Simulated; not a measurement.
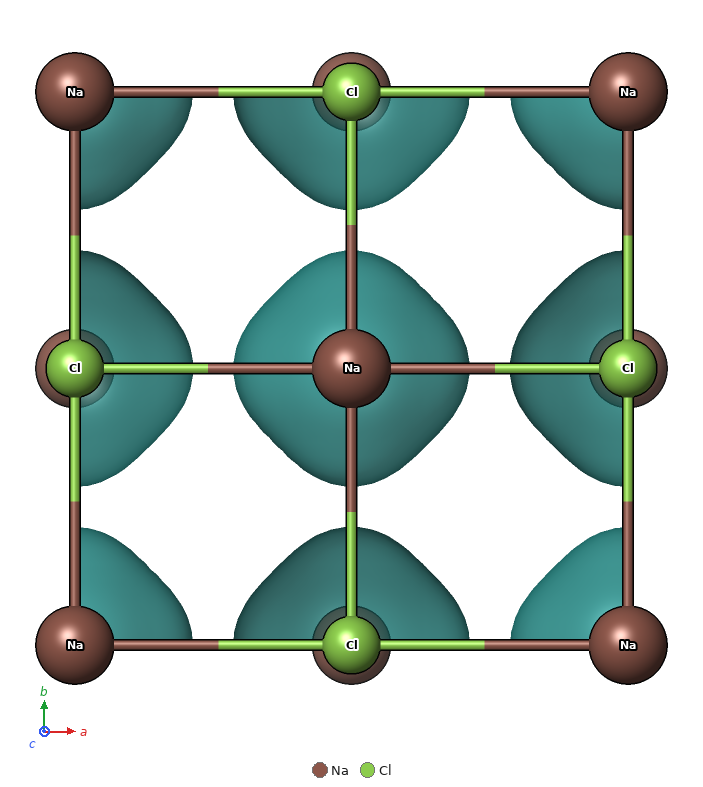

NaCl. Deformation density (self-consistent density less superposed neutral spherical atoms): teal surfaces at +0.03, none at −0.03 e/Å³, in the conventional cell seen along the c axis (the regions close to the nuclei are left out). Cores are masked to 1.0 Å (Na) and 0.7 Å (Cl).

Space group Fm-3m.

All numbers below come from DFT PBE, scalar-relativistic, plane waves, PAW.

The plotted fields are those of the smooth pseudo-waves, so they aren't physical inside the PAW spheres.

Input file:

```
crystal:
  lattice:
    - [0.0, 2.81, 2.81]
    - [2.81, 0.0, 2.81]
    - [2.81, 2.81, 0.0]
  atoms:
    - { symbol: Na, position: [0.0, 0.0, 0.0] }
    - { symbol: Cl, position: [0.5, 0.5, 0.5] }
basis:
  ecutwfc: 420
  fft_grid_basis: typed
kpoints:
  mp_grid: { grid: [10, 10, 10] }
hamiltonian:
  xc: pbe
  pseudopotentials: { kind: paw }
scf:
  occupations: { method: gaussian, width: 0.05 }
output:
  forces: true
  stress: true
  eigenvalues: true
  bader: true
  write_density: true
  volumetric_format: npy
  elf: true
```

Command:

```sh
dft run input.yaml --threads 1 --pin off --max-ram 3072MiB --backend cpu --events-out ev --progress --plain --runs-dir out
```

The picture shows the conventional cell (a = 5.62 Å, b = 5.62 Å, c = 5.62 Å, α = 90.00°, β = 90.00°, γ = 90.00°).

### Where does charge go when the atoms form this crystal?

Cl–Na (2.81 Å): Δρ is +0.013 e/Å³ at the midpoint, so little or no bond charge builds up halfway.
- Over the whole cell, outside the masked cores, the largest gain, 0.05 e/Å³, lies 0.9 Å from a chlorine nucleus, and the largest loss lies at the edge of the masked core of Na.
- In all about 0.16 e an atom is rearranged against the free atoms.
- Bader charges: Na +0.87 and Cl −0.87 e.

The run behind this (2 atoms in its input) took 9.2 s on one thread of Arm Neoverse V1, with a peak memory of 0.29 GiB. The host was shared with other jobs. The program was a development build.
